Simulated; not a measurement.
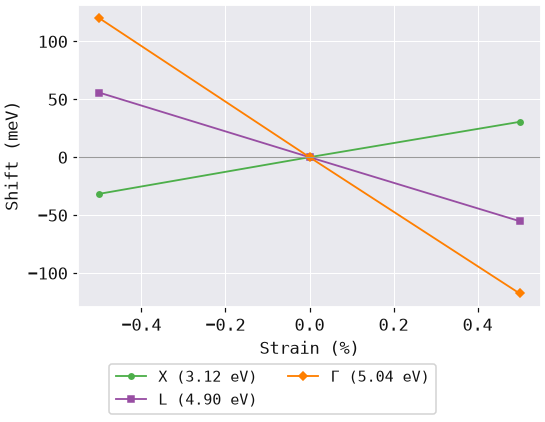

Shifts of the lowest conduction level at the points named, against the centre of the valence top at Γ (unstrained energies in the legend).

System: zincblende BeSe, space group F-43m (No. 216), 2 atoms in the primitive cell, in a cell relaxed beforehand; cubic a = 5.162 Å. Here all lengths are changed by ±0.5 %, and the atoms are carried along without relaxing. Method: r2SCAN, all-electron LAPW, no spin polarisation, no spin-orbit coupling, 8×8×8 k mesh, fixed occupations.

**How fast does each conduction level move?**

For each 1 % of strain: +62 meV at X, −111 meV at L and −237 meV at Γ. Over dlnV = 3 % that gives deformation potentials of +2.1 eV at X, −3.7 eV at L and −7.9 eV at Γ, against the valence top.

Spin-orbit coupling is left out, which matters for Se. LDA, GGA and most meta-GGA functionals understate gaps.

Run times: 3 timed runs behind this (inputs of 2 atoms) took 9.5 to 9.9 s of wall time each, on one thread of Intel Xeon Platinum 8488C (Sapphire Rapids). The hosts were shared, so the times are rough. The program was a development build.
